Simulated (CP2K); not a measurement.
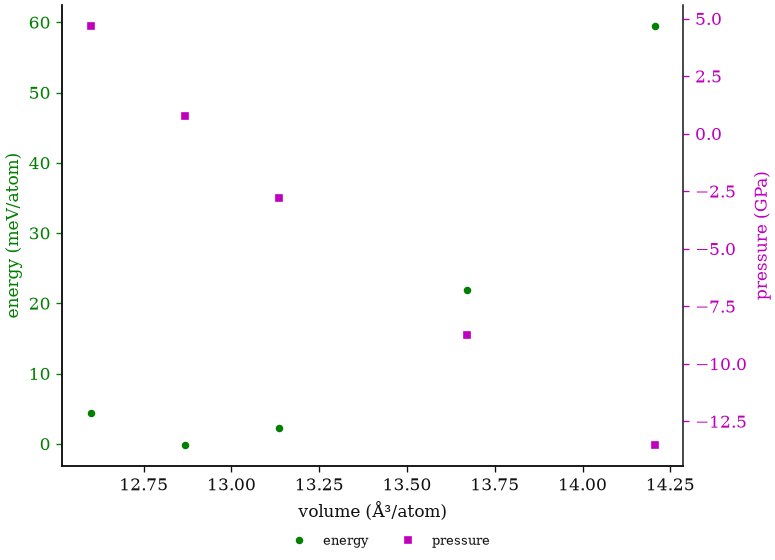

The picture above shows the energy and pressure against volume for TiNi, space group P4/mmm (No. 123).

Cell as given: a = 2.736 Å, b = 2.736 Å, c = 3.581 Å, α = 90.00°, β = 90.00°, γ = 90.00°; 2 atoms.

How it was computed, with CP2K 2026.2: DFT in Gaussian orbitals with a plane-wave density, collinear spins; energies at scaled volumes of the given cell, shape and fractions fixed, counted from the fit's minimum, third-order Birch-Murnaghan fit. Level: PBEsol, collinear spin.

| setting | value |
| --- | --- |
| k mesh | 10×10×8 |
| occupations | Fermi–Dirac |
| smearing width | 0.05 eV |
| potentials | GTH PBE with UZH TZVP basis (short range sets on d metals) |
| density cutoff | 8163 eV |
| program settings | ngrids 5, basis sets Ni TZVP-MOLOPT-SR-GTH-q18, basis sets Ti TZVP-MOLOPT-SR-GTH-q12, cutoff ry 600 Ry, rel cutoff ry 60 Ry |

The points at volume 13.40 Å³/atom and 13.94 Å³/atom are left out of the plot. What values does the calculation give there?

```
volume (Å³/atom)  energy (meV/atom)  pressure (GPa)
           13.40               9.62           -5.92
           13.94              38.70          -11.27
```

Caveats: shape and atomic fractions are frozen while scaling, which makes layered, chain and framework solids too stiff.

Run time: the PBEsol equation of state behind this (2 atoms in its input) took 17 min of wall time on one thread of Arm Neoverse V2. The host was shared with other jobs.
